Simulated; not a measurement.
Consider LaCuNi₄.

Space group P-6m2; spin-polarised. Net moment 1.0 μB in the 6-atom cell of the calculation; not all magnetic orders were tried. r2SCAN tends to overestimate the moments of metals. The cell comes from a database of computed structures, not from a measurement.

```
La Cu Ni
1.0
     4.99236    0.00000    0.00000
    -2.49618    4.32351    0.00000
     0.00000    0.00000    3.93972
La Cu Ni
1 1 4
Direct
  0.66667 0.33333 0.00000
  0.00000 0.00000 0.00000
  0.33333 0.66667 0.00000
  0.66472 0.83236 0.50000
  0.16764 0.83236 0.50000
  0.16764 0.33528 0.50000
```

All numbers below come from an electronic-structure code, DFT r2SCAN, scalar-relativistic, plane waves, PAW.

**Which states lie at the band edges, or at the Fermi level if it is a metal?**

The calculation finds no gap at the Fermi level.
The states at the Fermi level: Ni 3d (75 %) by Löwdin projection on a minimal orbital set; in space Ni about 85 %, Cu little and La little.

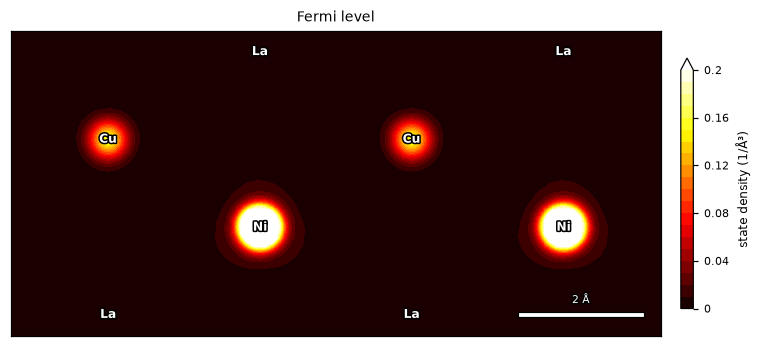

Computed densities of these states (window −0.25 to +0.25 eV about the Fermi level) on the (001) plane of the conventional cell.

The plotted fields are those of the smooth pseudo-waves, so they aren't physical inside the PAW spheres.

Timing: of two timed runs behind this (inputs of 6 atoms), the shorter needed 2.9 min of wall time and the longer 7.6 min, on 2 threads of Arm Neoverse N1. Launch command: `dft run input.yaml --threads 2 --pin off --max-ram 4096MiB --backend cpu --events-out ev --progress --plain --runs-dir out`. The hosts were shared with other jobs. The program was a development build.
